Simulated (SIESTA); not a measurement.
**TiO$_{2}$: 7 runs along one coordinate**

System: TiO$_{2}$ (P4₂/mnm, 6 atoms in the cell).
Method: Kohn-Sham DFT of a periodic cell, RGE2, PseudoDojo 0.4 standard NC, numerical atomic orbitals, no spin polarisation (SIESTA 5.4.2).

The 7 runs differ only in the geometry, by an even scaling of the cell at fixed fractional positions. The structure derives from a Materials Project entry.

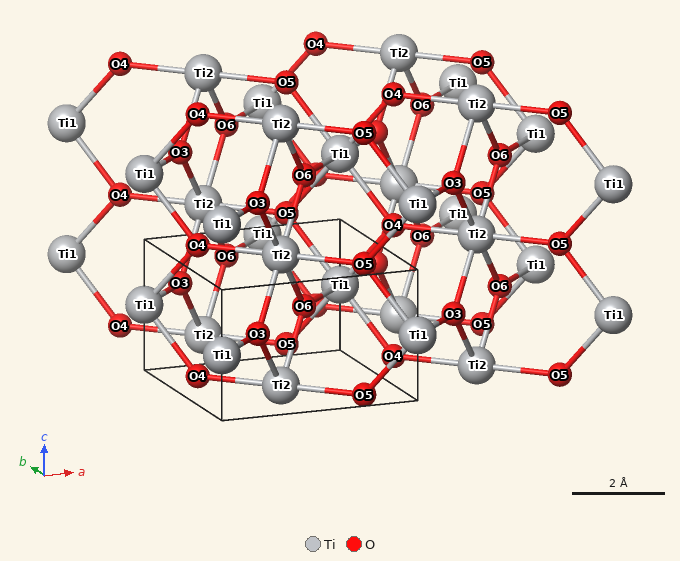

Figure 1. The structure of run 4 (ball-and-stick view of the cell of the calculation, repeated 2 × 2 × 2, seen slightly off an axis; atoms are numbered from 1 in the order of the input).

### Input of run 4
```
SystemName                      TiO2
SystemLabel                     TiO2
NumberOfSpecies                 2
NumberOfAtoms                   6
%block ChemicalSpeciesLabel
  1  22 Ti
  2   8 O
%endblock ChemicalSpeciesLabel

LatticeConstant                 1.0 Ang
%block LatticeVectors
     4.5998373239     0.0000000000     0.0000000000
     0.0000000000     4.5998373239     0.0000000000
     0.0000000000     0.0000000000     2.9592135600
%endblock LatticeVectors
AtomicCoordinatesFormat         Fractional
%block AtomicCoordinatesAndAtomicSpecies
     0.0000000000     0.0000000000     0.5000000000  1  Ti
     0.5000000000     0.5000000000     0.0000000000  1  Ti
     0.3043213200     0.3043213200     0.5000000000  2  O
     0.1956786800     0.8043213200     0.0000000000  2  O
     0.8043213200     0.1956786800     0.0000000000  2  O
     0.6956786800     0.6956786800     0.5000000000  2  O
%endblock AtomicCoordinatesAndAtomicSpecies

%block kgrid.MonkhorstPack
    4   0   0  0.0
    0   4   0  0.0
    0   0   6  0.0
%endblock kgrid.MonkhorstPack
%block XC.Mix
  2
  GGA LIBXC-00-GGA_X_RGE2 1.0 0.0
  GGA LIBXC-00-GGA_C_RGE2 0.0 1.0
%endblock XC.Mix
PAO.BasisSize                   DZP
PAO.EnergyShift                 0.002 Ry
Mesh.Cutoff                     800 Ry
OccupationFunction              FD
ElectronicTemperature           0.05 eV
MaxSCFIterations                120
SCF.MustConverge                false
SCF.Mixer.Method                Pulay
SCF.Mixer.Weight                0.25
SCF.Mixer.History               8
SCF.DM.Tolerance                5.0e-05
SCF.H.Tolerance                 1.0e-03 eV
WriteForces                     true
Charge.Mulliken                 end
```

Command:
```bash
siesta TiO2.fdf > TiO2.out 2>&1
```

Lattice vectors (Å) and fractional positions of run 4:
```
   4.599837    0.000000    0.000000
   0.000000    4.599837    0.000000
   0.000000    0.000000    2.959214
Ti  0.000000  0.000000  0.500000
Ti  0.500000  0.500000  0.000000
O   0.304321  0.304321  0.500000
O   0.195679  0.804321  0.000000
O   0.804321  0.195679  0.000000
O   0.695679  0.695679  0.500000
```

Run 5 differs from it as follows:
```diff
-     4.5998373239     0.0000000000     0.0000000000
-     0.0000000000     4.5998373239     0.0000000000
-     0.0000000000     0.0000000000     2.9592135600
+     4.6303007105     0.0000000000     0.0000000000
+     0.0000000000     4.6303007105     0.0000000000
+     0.0000000000     0.0000000000     2.9788115719
```

### Results, with one run withheld

| run | volume per atom (Å³) | free energy per atom, from the lowest run given (meV) | pressure (GPa) | gap on the mesh (eV) |
| --- | --- | --- | --- | --- |
| 1 | 9.809 | 41.53 | 19.72 | 1.83 |
| 2 | 10.018 | 20.09 | 13.34 | 1.79 |
| 3 | 10.227 | 6.50 | 7.64 | 1.74 |
| 4 | 10.435 | 0.00 | 2.43 | 1.69 |
| 5 | 10.644 | ? | ? | ? |
| 6 | 10.853 | 5.55 | −6.35 | 1.60 |
| 7 | 11.062 | 16.34 | −10.13 | 1.56 |

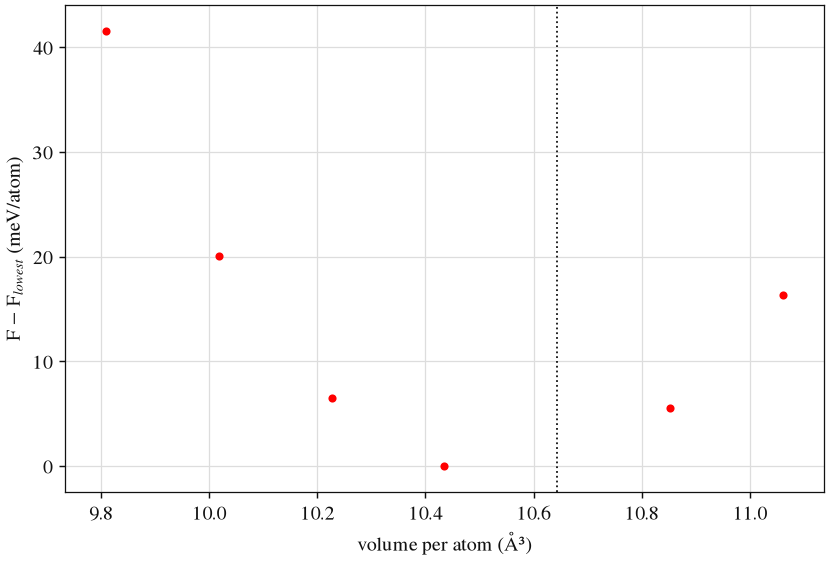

Figure 2. Free energy per atom of the runs given; the dotted line marks run 5.

What should run 5 give?

A cubic polynomial in V^(−2/3) (the Birch–Murnaghan form), fitted to the 6 runs given, misses them by at most 0.02 meV per atom. With x = V^(−2/3) − 0.21008 Å⁻², it reads F = 0.96788 + 1684 x + 4.0198e+05 x² + 2.4706e+05 x³ (meV per atom). At run 5 it gives −0.10 meV per atom, and the run itself gives −0.08. The slope of the fit gives a pressure −dF/dV of −2.19 GPa there, and the run prints −2.22 GPa. The fit has its minimum at 10.543 Å³ per atom, where V d²F/dV² gives 234 GPa. Cell shape and fractional positions are held, so this is the stiffness under even scaling; the relaxed bulk modulus wasn't computed. The gap on the mesh goes, without turning, from 1.83 eV in run 1 to 1.56 eV in run 7; run 5 has 1.64 eV. These are gaps of this functional on this mesh, which can miss the band edges; they aren't the measured gap.

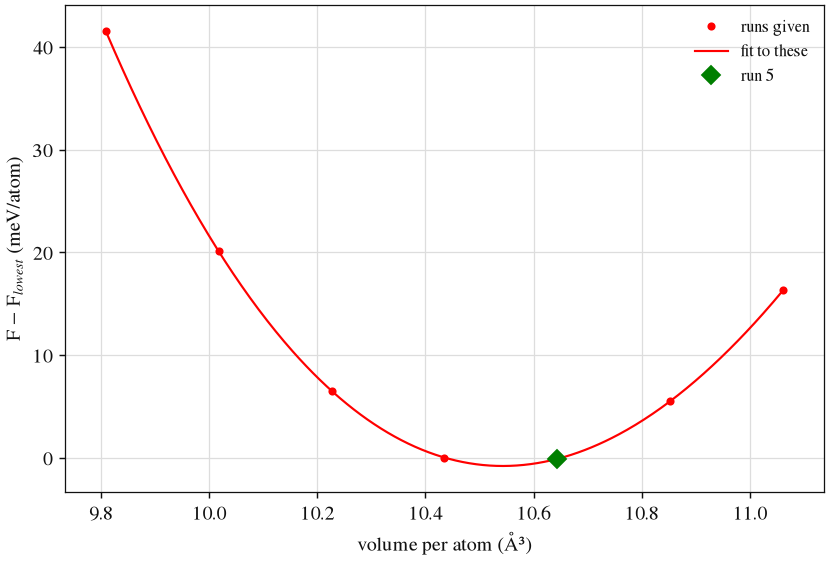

Figure 3. The fit and the withheld run.

### Some lines of the output (run 5)
```
[...]
outcell: Cell volume (Ang**3)        :     63.8648
stepf: Fermi-Dirac step function
siesta: Etot    =     -5004.443198
siesta: FreeEng =     -5004.443198
        iscf     Eharris(eV)        E_KS(eV)     FreeEng(eV)     dDmax    Ef(eV) dHmax(eV)
siesta: E_KS(eV) =            -5026.4509
siesta: E_KS - E_eggbox =     -5026.4509
siesta: Etot    =     -5026.450869
siesta: FreeEng =     -5026.450869
siesta:         Fermi =      -7.604713
siesta: Cell volume =         63.864781 Ang**3
    Orbital volume contribution        =           4.760735 eV
```

Notes on the run: xc_check: WARNING: Pseudopotential generated with GGA PBE functional. With a small basis of atomic orbitals these values can differ much from converged plane-wave results.

Run times: 7 timed runs behind this (RGE2 single point; inputs of 6 atoms) took 1.8 to 2.2 min of wall time each (median 1.9 min), on one thread of Arm Neoverse V2. The hosts were shared with other jobs, which can slow a run.
